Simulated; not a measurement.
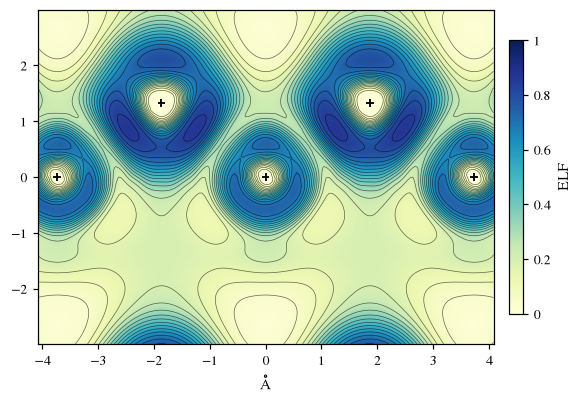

The electron localisation function on a plane through atoms (crosses mark nuclei in the plane).

The calculation used DFT PBEsol, scalar-relativistic, plane waves, PAW.

Candidates:
A. Pt, a = 3.17 Å, b = 3.17 Å, c = 3.17 Å, α = 90.00°, β = 90.00°, γ = 90.00°. Space group Im-3m; a cell that goes back to a database of computed crystals (as listed there, or changed since), not necessarily the ambient phase; computed pressure about −11 GPa in this cell.
B. Al₂Cu, a = 5.99 Å, b = 5.99 Å, c = 4.83 Å, α = 90.00°, β = 90.00°, γ = 90.00°. Space group I4/mcm; computed without spin polarisation.
C. WS, a = 3.73 Å, b = 3.73 Å, c = 7.47 Å, α = 60.00°, β = 60.00°, γ = 60.00°. Space group F-43m; started from the zinc blende prototype, which need not be the ambient phase; the program warned that a starting moment wasn't kept; spin-polarised, but the moments vanished.

**Which system is this?**

Candidate C: WS on the (11̄0) plane of the calculation cell, which holds W and S. W–S (2.29 Å): the ELF peaks at about 0.85 in the valence shell of S, 0.7 Å from its nucleus, and is about 0.45 at the midpoint.

Wall time of the runs: PBEsol single point (2 runs), 3 to 64 s each; PBEsol cell relaxation (6 atoms), 95 s. They ran on one thread of various AMD EPYC and Intel Xeon processors. The times give a sense of scale, and aren't a controlled comparison. The hosts were shared with other jobs. The program was a development build.
